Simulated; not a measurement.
# Single-point calculation of C8HO

C8HO (slab, 10 atoms in the cell), set up with DFT, PBEsol, plane waves, PAW.

The structure derives from a Materials Project entry.

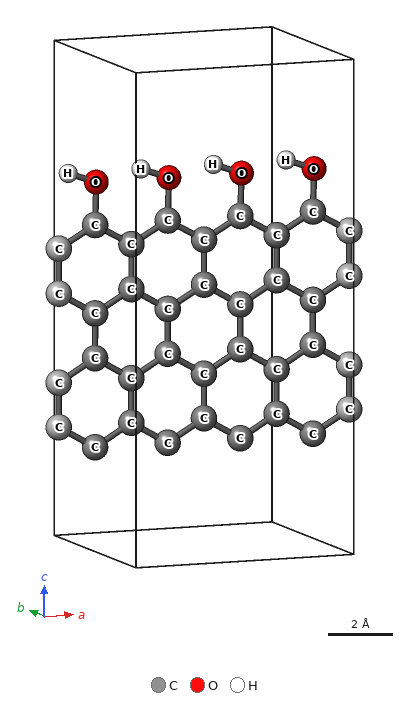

The input geometry (ball-and-stick view of the 3 repeat of the cell, with the vacuum cut short, seen slightly off an axis; neighbours outside the cell are drawn fainter). An atom can appear more than once, as a periodic image. Near neighbours in the periodic cell (some may lie outside the picture): C has 2 C at 1.42 Å; C has 3 C at 1.41 to 1.44 Å; C has 2 C at 1.41 Å and 1 O at 1.37 Å; O has 1 C at 1.37 Å and 1 H at 1.01 Å; H has 1 O at 1.01 Å.

## The input
```yaml
crystal:
  lattice:
    - [2.4588140219, 0.0, 0.0]
    - [0.0, 8.522881442, 0.0]
    - [0.0, 0.0, 26.977984687]
  atoms:
    - { symbol: C, position: [0.0, 0.0, 0.3150717186] }
    - { symbol: C, position: [0.5, 0.0, 0.3413820037] }
    - { symbol: C, position: [0.5, 0.0, 0.3940025739] }
    - { symbol: C, position: [0.0, 0.0, 0.420312859] }
    - { symbol: C, position: [0.0009332775, -0.0001845968, 0.4732454878] }
    - { symbol: C, position: [0.5011327652, -0.0003129962, 0.4993062607] }
    - { symbol: C, position: [0.500768925, -0.0005022093, 0.5525079541] }
    - { symbol: C, position: [0.0007594499, -0.0005788219, 0.5778001505] }
    - { symbol: O, position: [0.0163491999, 0.9990990582, 0.6284549392] }
    - { symbol: H, position: [-0.3702425382, 0.9988958536, 0.6407622382] }
kpoints:
  mp_grid: { grid: [12, 4, 1] }
hamiltonian:
  xc: pbesol
  pseudopotentials: { kind: paw, source: jth }
scf:
  occupations: { method: gaussian, width: 0.1 }
output:
  forces: true
  eigenvalues: true
efield:
  axis: 3
  dipole_correction: true
  ramp_width: 0.04
```

Run on 2 threads of AMD EPYC (Zen 3), 32 GiB of memory available, shared host.

Command:
```bash
dft run input.yaml --threads 2 --pin off --max-ram 5120MiB --backend cpu --events-out ev --progress --plain --runs-dir out
```

## Output
```
Error: inconsistent input (hamiltonian.pseudopotentials.source, hamiltonian.xc, hamiltonian.pseudopotentials.xc_functional): this build's library has no table of `source: jth` for `kind: paw` and the PBEsol files: it has one for `kind: paw` and the PBE files, or for `kind: paw` and the LDA files. Leave `source` out
```

## What the run reported

- outcome: refused by the program

## What went wrong

Settings chosen away from the usual ones: hamiltonian.pseudopotentials set to {"kind": "paw", "source": "jth"}; basis.ecutwfc removed. The program refused the input: “inconsistent input (hamiltonian.pseudopotentials.source, hamiltonian.xc, hamiltonian.pseudopotentials.xc_functional): this build's library has no table of `source: jth` for `kind: paw` and the PBEsol files: it has one for `kind: paw` and the PBE files, or for `kind: paw` and the LDA files. Leave `source` out”

Timing: the run behind this (10 atoms in its input) lasted 0.04 s of wall time on 2 threads of AMD EPYC 7R43 (Zen 3). The machine was shared, so the time is rough. The program was a development build.
